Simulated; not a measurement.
# Two runs on Ge

System: Ge (24 atoms in the cell).
Method of run A: DFT PBE, scalar-relativistic, plane waves, PAW, no spin polarisation.

The structure derives from a Materials Project entry. Text and figures count atoms from 1; the logs count them from 0 in places.

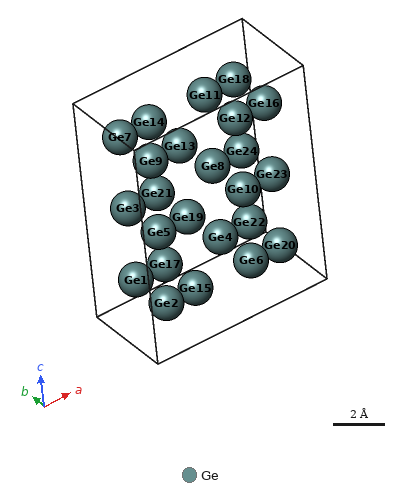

**Figure 1.** The structure as given in the input (spheres-only view of the cell of the calculation, seen slightly off an axis; atoms are numbered from 1 in the order of the input).

Input file, run A:
```yaml
crystal:
  lattice:
    - [5.2039216022, 5.2078473328, 2.8468665482]
    - [-5.2039216022, 5.2078473328, 2.8468665482]
    - [0.0, 0.0, 8.5405996447]
  atoms:
    - { symbol: Ge, position: [0.125, 0.625, 0.2084962546] }
    - { symbol: Ge, position: [0.125, 0.125, 0.2084962546] }
    - { symbol: Ge, position: [0.125, 0.625, 0.5418295879] }
    - { symbol: Ge, position: [0.625, 0.625, 0.2084962546] }
    - { symbol: Ge, position: [0.125, 0.125, 0.5418295879] }
    - { symbol: Ge, position: [0.625, 0.125, 0.2084962546] }
    - { symbol: Ge, position: [0.125, 0.625, 0.8751629212] }
    - { symbol: Ge, position: [0.625, 0.625, 0.5418295879] }
    - { symbol: Ge, position: [0.125, 0.125, 0.8751629212] }
    - { symbol: Ge, position: [0.625, 0.125, 0.5418295879] }
    - { symbol: Ge, position: [0.625, 0.625, 0.8751629212] }
    - { symbol: Ge, position: [0.625, 0.125, 0.8751629212] }
    - { symbol: Ge, position: [0.375, 0.375, 0.7915037454] }
    - { symbol: Ge, position: [0.375, 0.875, 0.7915037454] }
    - { symbol: Ge, position: [0.375, 0.375, 0.1248370788] }
    - { symbol: Ge, position: [0.875, 0.375, 0.7915037454] }
    - { symbol: Ge, position: [0.375, 0.875, 0.1248370788] }
    - { symbol: Ge, position: [0.875, 0.875, 0.7915037454] }
    - { symbol: Ge, position: [0.375, 0.375, 0.4581704121] }
    - { symbol: Ge, position: [0.875, 0.375, 0.1248370788] }
    - { symbol: Ge, position: [0.375, 0.875, 0.4581704121] }
    - { symbol: Ge, position: [0.875, 0.875, 0.1248370788] }
    - { symbol: Ge, position: [0.875, 0.375, 0.4581704121] }
    - { symbol: Ge, position: [0.875, 0.875, 0.4581704121] }
basis:
  ecutwfc: 420
kpoints:
  mp_grid: { grid: [2, 2, 2], shift: [0.5, 0.5, 0.5] }
hamiltonian:
  xc: pbe
scf:
  occupations: { method: fermi_dirac, width: 0.1034 }
output:
  forces: true
  stress: true
  eigenvalues: true
```

Command:
```bash
dft run input.yaml --threads 4 --pin off --max-ram 9216MiB --backend cpu --events-out ev --progress --plain --runs-dir out
```

Hardware: 4 threads of Arm Neoverse V1, 24 GiB of memory available, shared host.

Output, shortened to warnings, some set-up lines, iterations and results (run A):
```
Basis set: ecut = 420 eV, 9039 PW (Γ), exchange–correlation on 108×108×120 points (8 copies of the dense FFT grid, shifted against one another)
Symmetry: 48 space group operations
k-points: 3 of 8
Initial density: superposition of atomic densities (neutral atoms: chi_scale 0, normalization atom), corrected by the library's trained network
[...]
SCF iter   1: F=—  HF=-103074.360797 eV  |F-HF|=—  |Δ(HF+E_count)|=         —  Δρ=2.73e-3  dr2=3.78e-2  ethr=1.77e-3  ⟨swp⟩=5.0  Hψ=2028  notcnv=0  defer=5
SCF iter   2: F=—  HF=-103074.346679 eV  |F-HF|=—  |Δ(HF+E_count)|=   1.41e-2  Δρ=1.74e-3  dr2=1.70e-2  ethr=1.12e-5  ⟨swp⟩=1.0  Hψ=699  notcnv=0  defer=7
SCF iter   3: F=—  HF=-103074.343101 eV  |F-HF|=—  |Δ(HF+E_count)|=   3.58e-3  Δρ=5.76e-4  dr2=7.30e-4  ethr=5.07e-6  ⟨swp⟩=2.0  Hψ=1073  notcnv=0  defer=7
SCF iter   4: F=—  HF=-103074.341589 eV  |F-HF|=—  |Δ(HF+E_count)|=   1.51e-3  Δρ=2.09e-4  dr2=1.18e-4  ethr=2.17e-7  ⟨swp⟩=2.0  Hψ=1072  notcnv=0  defer=7
SCF iter   5: F=—  HF=-103074.341584 eV  |F-HF|=—  |Δ(HF+E_count)|=   4.89e-6  Δρ=9.49e-5  dr2=2.42e-5  ethr=3.52e-8  ⟨swp⟩=2.0  Hψ=1073  notcnv=0  defer=7
SCF iter   6: F=—  HF=-103074.341610 eV  |F-HF|=—  |Δ(HF+E_count)|=   2.61e-5  Δρ=2.84e-5  dr2=2.23e-6  ethr=7.22e-9  ⟨swp⟩=2.0  Hψ=1072  notcnv=0  defer=7
SCF iter   7: F=—  HF=-103074.341609 eV  |F-HF|=—  |Δ(HF+E_count)|=   1.26e-6  Δρ=8.09e-6  dr2=1.59e-7  ethr=6.65e-10  ⟨swp⟩=2.0  Hψ=1072  notcnv=0  defer=7
SCF iter   8: F=-103074.341608 eV  HF=-103074.341608 eV  |F-HF|=1.07e-8  |Δ(HF+E_count)|=   1.37e-7  Δρ=1.43e-6  dr2=5.17e-9  ethr=2.98e-11  ⟨swp⟩=9.0  Hψ=2310  notcnv=0
SCF 1 converged in 8 iterations: F = -103074.341608 eV  dr2 = 5.17e-9
SCF converged after 8 iterations
Free energy (F): -103074.341608 eV
Harris-Foulkes:  -103074.341608 eV  (|F-HF|=1.07e-8)
Internal energy: -103074.020024 eV  (E = F + TS)
E sigma→0 (E₀):  -103074.180816 eV
Entropy (-TS):   -0.321585 eV (-13.399 meV/atom)
Fermi energy:    10.536027 eV
--- Per-component energies (eV) ---
  E_band       = -2853.909247
  E_kinetic    = 2649.582304
  E_local      = -52232.202422  (includes V_loc(G=0)·N_el)
  E_nonlocal   = 9992.178510
  E_hartree    = 22847.595222
  E_xc         = -1811.097243
  E_vxc        = -1545.950909  (∫ρ·V_xc dr)
  E_paw        = -48424.262960  (= ΣΔE_a)
  E_vpaw       = -7412.734389  (= ΣTr[D̂ρ^β])
  E_aug_tail   = 0.008304  (compensation charges beyond the density's cutoff)
  E_ewald      = -36095.821739
  E_smearing   = -0.321585  (= −TS)
  E_closure    = -0.000000  (closes the sum)
  Σ components = -103074.341608   (vs F -103074.341608, Δ=0.00e0)
--- Forces (eV/Å), atoms counted from 1 ---
  atom   1  Ge    -0.00000000     0.06746089     0.04659501
  atom   2  Ge     0.00000000     0.06746089     0.04659501
  atom   3  Ge    -0.00000000     0.06746089     0.04659501
  atom   4  Ge     0.00000000     0.06746089     0.04659501
  atom   5  Ge     0.00000000     0.06746089     0.04659501
  atom   6  Ge    -0.00000000     0.06746089     0.04659501
  atom   7  Ge     0.00000000     0.06746089     0.04659501
  atom   8  Ge     0.00000000     0.06746089     0.04659501
  atom   9  Ge    -0.00000000     0.06746089     0.04659501
  atom  10  Ge     0.00000000     0.06746089     0.04659501
  atom  11  Ge     0.00000000     0.06746089     0.04659501
  atom  12  Ge    -0.00000000     0.06746089     0.04659501
  atom  13  Ge    -0.00000000    -0.06746089    -0.04659501
  atom  14  Ge    -0.00000000    -0.06746089    -0.04659501
  atom  15  Ge     0.00000000    -0.06746089    -0.04659501
  atom  16  Ge     0.00000000    -0.06746089    -0.04659501
  atom  17  Ge    -0.00000000    -0.06746089    -0.04659501
  atom  18  Ge    -0.00000000    -0.06746089    -0.04659501
  atom  19  Ge     0.00000000    -0.06746089    -0.04659501
  atom  20  Ge     0.00000000    -0.06746089    -0.04659501
  atom  21  Ge    -0.00000000    -0.06746089    -0.04659501
  atom  22  Ge     0.00000000    -0.06746089    -0.04659501
  atom  23  Ge    -0.00000000    -0.06746089    -0.04659501
  atom  24  Ge     0.00000000    -0.06746089    -0.04659501
  max |Σ_I F_I| component: 4.30e-16 eV/Å
--- Stress (GPa, compression-positive) ---
       -5.965995       0.000000      -0.000000
       -0.000000      -0.346223      -1.101728
       -0.000000      -1.101728       4.885002
  P = ⅓ Tr σ = -0.4757 GPa (-4.757 kbar)
```

For run B the input was changed thus:
```diff
-  occupations: { method: fermi_dirac, width: 0.1034 }
+  occupations: { method: fermi_dirac, width: 0.3275 }
```

How does run B compare with run A?

The energy of run B (smearing taken to zero) is 4.4 meV per atom higher, which measures how much it depends on this numerical setting. The pressure goes from −0.48 to 0.55 GPa. The largest force goes from 0.082 to 0.040 eV/Å. The free energy holds the term −TS of the smearing, so it falls as the width grows. The SCF takes 7 iterations against 8.

Output, shortened to warnings, some set-up lines, iterations and results (run B):
```
Basis set: ecut = 420 eV, 9039 PW (Γ), exchange–correlation on 108×108×120 points (8 copies of the dense FFT grid, shifted against one another)
Symmetry: 48 space group operations
k-points: 3 of 8
Initial density: superposition of atomic densities (neutral atoms: chi_scale 0, normalization atom), corrected by the library's trained network
[...]
SCF iter   1: F=—  HF=-103075.858283 eV  |F-HF|=—  |Δ(HF+E_count)|=         —  Δρ=1.88e-3  dr2=1.45e-2  ethr=1.77e-3  ⟨swp⟩=5.7  Hψ=2204  notcnv=0
SCF iter   2: F=—  HF=-103075.850435 eV  |F-HF|=—  |Δ(HF+E_count)|=   7.85e-3  Δρ=1.22e-3  dr2=6.57e-3  ethr=4.31e-6  ⟨swp⟩=3.0  Hψ=1272  notcnv=0
SCF iter   3: F=—  HF=-103075.851105 eV  |F-HF|=—  |Δ(HF+E_count)|=   6.71e-4  Δρ=5.96e-4  dr2=9.90e-4  ethr=1.95e-6  ⟨swp⟩=2.0  Hψ=1169  notcnv=0
SCF iter   4: F=—  HF=-103075.849778 eV  |F-HF|=—  |Δ(HF+E_count)|=   1.33e-3  Δρ=2.24e-4  dr2=9.81e-5  ethr=2.95e-7  ⟨swp⟩=2.0  Hψ=1167  notcnv=0
SCF iter   5: F=—  HF=-103075.849533 eV  |F-HF|=—  |Δ(HF+E_count)|=   2.45e-4  Δρ=4.88e-5  dr2=7.17e-6  ethr=2.92e-8  ⟨swp⟩=2.0  Hψ=1167  notcnv=0
SCF iter   6: F=—  HF=-103075.849686 eV  |F-HF|=—  |Δ(HF+E_count)|=   1.53e-4  Δρ=6.86e-6  dr2=1.84e-7  ethr=2.13e-9  ⟨swp⟩=2.0  Hψ=808  notcnv=0
SCF iter   7: F=-103075.849686 eV  HF=-103075.849686 eV  |F-HF|=7.78e-8  |Δ(HF+E_count)|=   1.10e-7  Δρ=4.51e-6  dr2=4.81e-8  ethr=2.98e-11  ⟨swp⟩=4.0  Hψ=1810  notcnv=0
SCF 1 converged in 7 iterations: F = -103075.849686 eV  dr2 = 4.81e-8
SCF converged after 7 iterations
Free energy (F): -103075.849686 eV
Harris-Foulkes:  -103075.849686 eV  (|F-HF|=7.78e-8)
Internal energy: -103072.302389 eV  (E = F + TS)
E sigma→0 (E₀):  -103074.076037 eV
Entropy (-TS):   -3.547298 eV (-147.804 meV/atom)
Fermi energy:    10.560475 eV
--- Per-component energies (eV) ---
  E_band       = -2848.657158
  E_kinetic    = 2652.241723
  E_local      = -52234.641746  (includes V_loc(G=0)·N_el)
  E_nonlocal   = 9990.458451
  E_hartree    = 22848.920715
  E_xc         = -1812.022752
  E_vxc        = -1546.993870  (∫ρ·V_xc dr)
  E_paw        = -48421.445343  (= ΣΔE_a)
  E_vpaw       = -7407.632081  (= ΣTr[D̂ρ^β])
  E_aug_tail   = 0.008303  (compensation charges beyond the density's cutoff)
  E_ewald      = -36095.821739
  E_smearing   = -3.547298  (= −TS)
  E_closure    = 0.000000  (closes the sum)
  Σ components = -103075.849686   (vs F -103075.849686, Δ=0.00e0)
--- Forces (eV/Å), atoms counted from 1 ---
  atom   1  Ge     0.00000000     0.03706285     0.01411859
  atom   2  Ge    -0.00000000     0.03706285     0.01411859
  atom   3  Ge    -0.00000000     0.03706285     0.01411859
  atom   4  Ge     0.00000000     0.03706285     0.01411859
  atom   5  Ge     0.00000000     0.03706285     0.01411859
  atom   6  Ge    -0.00000000     0.03706285     0.01411859
  atom   7  Ge    -0.00000000     0.03706285     0.01411859
  atom   8  Ge    -0.00000000     0.03706285     0.01411859
  atom   9  Ge     0.00000000     0.03706285     0.01411859
  atom  10  Ge     0.00000000     0.03706285     0.01411859
  atom  11  Ge     0.00000000     0.03706285     0.01411859
  atom  12  Ge    -0.00000000     0.03706285     0.01411859
  atom  13  Ge     0.00000000    -0.03706285    -0.01411859
  atom  14  Ge     0.00000000    -0.03706285    -0.01411859
  atom  15  Ge     0.00000000    -0.03706285    -0.01411859
  atom  16  Ge    -0.00000000    -0.03706285    -0.01411859
  atom  17  Ge     0.00000000    -0.03706285    -0.01411859
  atom  18  Ge    -0.00000000    -0.03706285    -0.01411859
  atom  19  Ge    -0.00000000    -0.03706285    -0.01411859
  atom  20  Ge     0.00000000    -0.03706285    -0.01411859
  atom  21  Ge    -0.00000000    -0.03706285    -0.01411859
  atom  22  Ge     0.00000000    -0.03706285    -0.01411859
  atom  23  Ge     0.00000000    -0.03706285    -0.01411859
  atom  24  Ge     0.00000000    -0.03706285    -0.01411859
  max |Σ_I F_I| component: 5.55e-17 eV/Å
--- Stress (GPa, compression-positive) ---
       -2.131664      -0.000000      -0.000000
       -0.000000       0.119350      -1.038849
       -0.000000      -1.038849       3.662484
  P = ⅓ Tr σ = 0.5501 GPa (5.501 kbar)
```

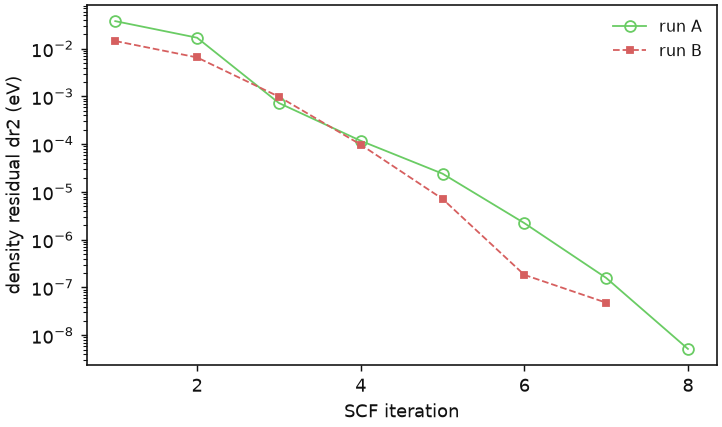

**Figure 2.** Convergence of the two runs: density residual dr2 against the SCF iteration. Run A takes 8 iterations in all, and run B takes 7.

The two runs side by side:

```tsv
quantity	run A	run B
outcome	converged	converged
free energy per atom (eV)	−4294.7642	−4294.8271
energy per atom, smearing taken to zero (eV)	−4294.7575	−4294.7532
gap on the mesh (eV)	0.00	0.00
pressure (GPa)	−0.48	0.55
largest force (eV/Å)	0.082	0.040
SCF iterations	8	7
irreducible k-points	3	3
plane waves at Γ	9039	9039
wall time (shared host)	5.5 s	5.5 s
```
